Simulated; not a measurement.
The calculation's input:

```
crystal:
  lattice:
    - [-1.6064390039, 1.6064390039, 1.6064390039]
    - [1.6064390039, -1.6064390039, 1.6064390039]
    - [1.6064390039, 1.6064390039, -1.6064390039]
  atoms:
    - { symbol: Al, position: [0.0, 0.0, 0.0] }
basis:
  ecutwfc: 420
kpoints:
  mp_grid: { grid: [28, 28, 28] }
hamiltonian:
  xc: pbesol
scf:
  occupations: { method: gaussian, width: 0.15 }
output:
  forces: true
  stress: true
  eigenvalues: true
  write_density: true
  write_potential: true
  elf: true
  volumetric_format: npy
```

Run with:

```sh
dft run input.yaml --threads 1 --pin off --max-ram 2560MiB --backend cpu --events-out ev --progress --plain --runs-dir out
```

Below, planes, directions and counts refer to the conventional cell (a = 3.21 Å, b = 3.21 Å, c = 3.21 Å, α = 90.00°, β = 90.00°, γ = 90.00°).

Space group Im-3m; a cell that goes back to a database of computed crystals (as listed there, or changed since), not necessarily the ambient phase; computed without spin polarisation.

The calculation used DFT PBEsol, scalar-relativistic, plane waves, PAW.

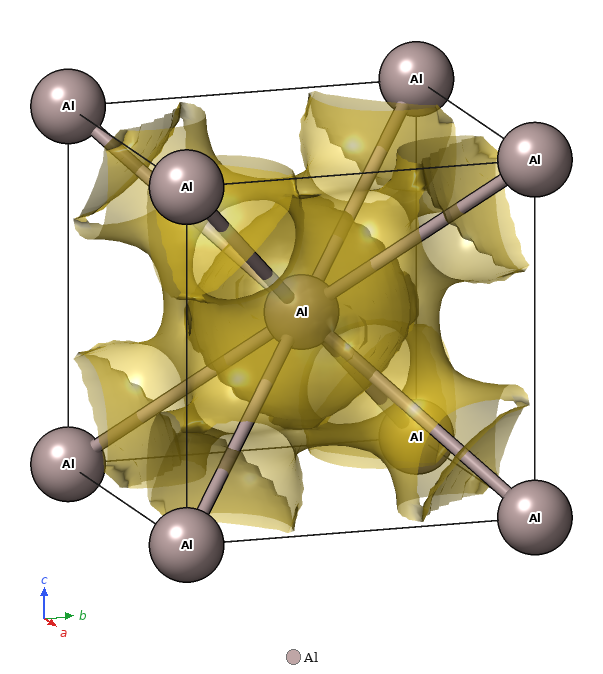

Al. Isosurface of the electron localisation function at 0.55 (yellow), seen slightly off an axis. Core shells and regions of very low density are left out. Sticks mark near contacts.

Core electrons are frozen (PAW), and the valence fields are smoothed inside the atomic spheres.

Question: Describe the localisation domains.

Answer: The ELF exceeds this value in one network that runs through the whole crystal, counted in one cell of 2 atoms. Any copies at cell faces, edges or corners count once. There are no localised bonds or lone pairs at this value. Along the contacts the grid gives the following. Al–Al (2.78 Å): the ELF peaks at about 0.65 between the atoms.

Cost: the PBEsol single point behind this took 5.2 s of wall time on one thread of Arm Neoverse V1, with a peak memory of 0.34 GiB. The host was shared, and the program was a development build.
